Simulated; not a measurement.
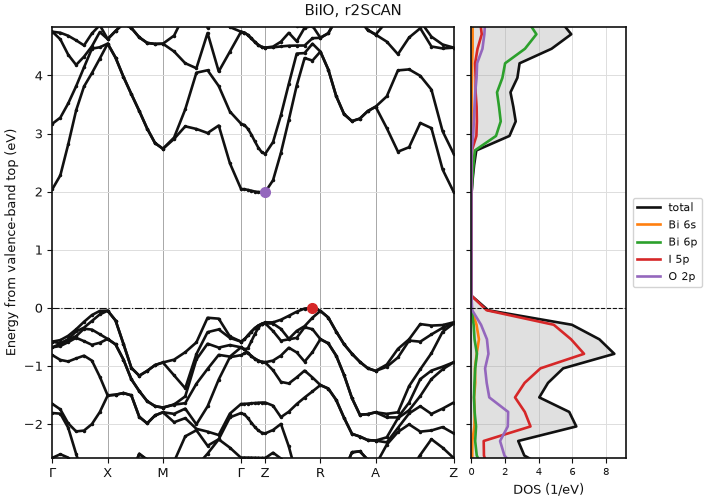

Write a caption that states what the plot shows.

Band structure and density of states of BiIO, space group P4/nmm, 6 atoms in the cell, a database entry, rescaled. DFT with r2SCAN, PAW plane waves, no spin polarisation, 7×7×3 k mesh, 500 eV cutoff, Fermi-Dirac smearing of 0.1 eV. Energies are counted from the top of the valence band. The path runs straight from each named point to the next. The partial curves are projected on Löwdin-orthogonalised atomic shells.

A semiconductor. The gap along this path is 1.99 eV and indirect, from the valence-band top between Z and R to the conduction-band bottom at Z; the smallest direct gap is 2.24 eV, at Z. The top valence band spans 1.2 eV and the lowest conduction band 2.6 eV. The direct gaps are 4.60 eV at X, 3.68 eV at M and 4.46 eV at R. By projected weight, the top eV of the valence band is I 5p (80 %); the bottom eV of the conduction band is Bi 6p (70 %) and I 5p (15 %).

Spin-orbit coupling is left out, which matters for Bi and I.

Timing: the run behind this (6 atoms in its input) took 46 s of wall time on one thread (processor not recorded). The program was a development build.
